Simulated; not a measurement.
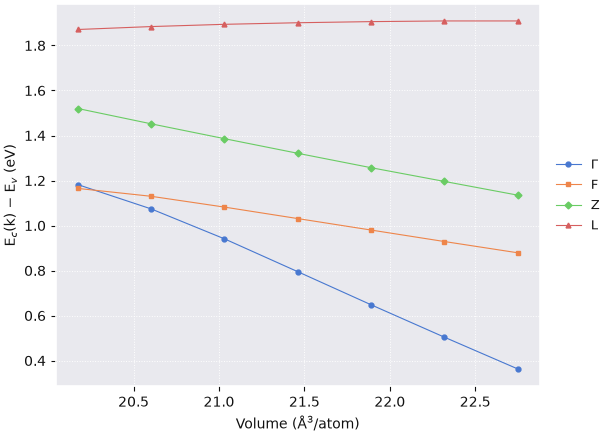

Lowest conduction level at each named k point, counted from the valence-band top at Γ. In reduced coordinates of the cell that was run, F is (0.5, 0.5, 0), Z is (0.5, 0.5, 0.5) and L is (0.5, 0, 0).

System: Ga$_{2}$AsP, space group R3m, 4 atoms in the primitive cell. The cell is scaled at fixed shape and fractional positions. At 21.46 Å³/atom, a = 3.930 Å, c = 19.252 Å (hexagonal axes). Level of theory: LDA, all-electron LAPW, no spin polarisation, no spin-orbit coupling, 8×8×8 k mesh, Fermi-Dirac smearing of 0.05 eV.

**How does each level move from 20.17 Å³/atom to 22.75 Å³/atom?**

Γ falls by 0.82 eV, F falls by 0.28 eV, Z falls by 0.38 eV and L rises by 0.04 eV.

**What are the deformation potentials dE/d ln V?**

Straight lines against ln V have slopes of −6.9 eV at Γ, −2.4 eV at F, −3.2 eV at Z and +0.3 eV at L. The points bend away from straight lines by up to 0.03 eV, so these are means over the range.

The values:
| volume | Γ (eV) | F (eV) | Z (eV) | L (eV) | pressure (GPa) |
| --- | --- | --- | --- | --- | --- |
| 20.17 Å³/atom | 1.18 | 1.17 | 1.52 | 1.87 | 2.5 |
| 20.60 Å³/atom | 1.07 | 1.13 | 1.45 | 1.88 | 0.6 |
| 21.03 Å³/atom | 0.94 | 1.08 | 1.39 | 1.89 | −1.0 |
| 21.46 Å³/atom | 0.79 | 1.03 | 1.32 | 1.90 | −2.5 |
| 21.89 Å³/atom | 0.65 | 0.98 | 1.26 | 1.91 | −3.8 |
| 22.32 Å³/atom | 0.50 | 0.93 | 1.20 | 1.91 | −5.0 |
| 22.75 Å³/atom | 0.36 | 0.88 | 1.14 | 1.91 | −6.0 |

Spin-orbit coupling is left out, which matters for As. LDA, GGA and most meta-GGA functionals understate gaps. The cell comes from a database of computed structures, and whether it is the stable form of this composition wasn't checked.

Wall time of the runs with 4 atoms in the input: LDA band structure, 58 s on 2 threads of Intel Xeon Platinum 8259CL (Skylake/Cascade Lake); LDA single point (6 runs), 66 to 74 s each on 2 threads of Arm Neoverse V2. Launch command: `dft run input.yaml --threads 2 --pin off --max-ram 6144MiB --backend cpu --events-out ev --progress --plain --runs-dir out`. Each time covers all that its run computed. The hosts were shared, and the program was a development build.
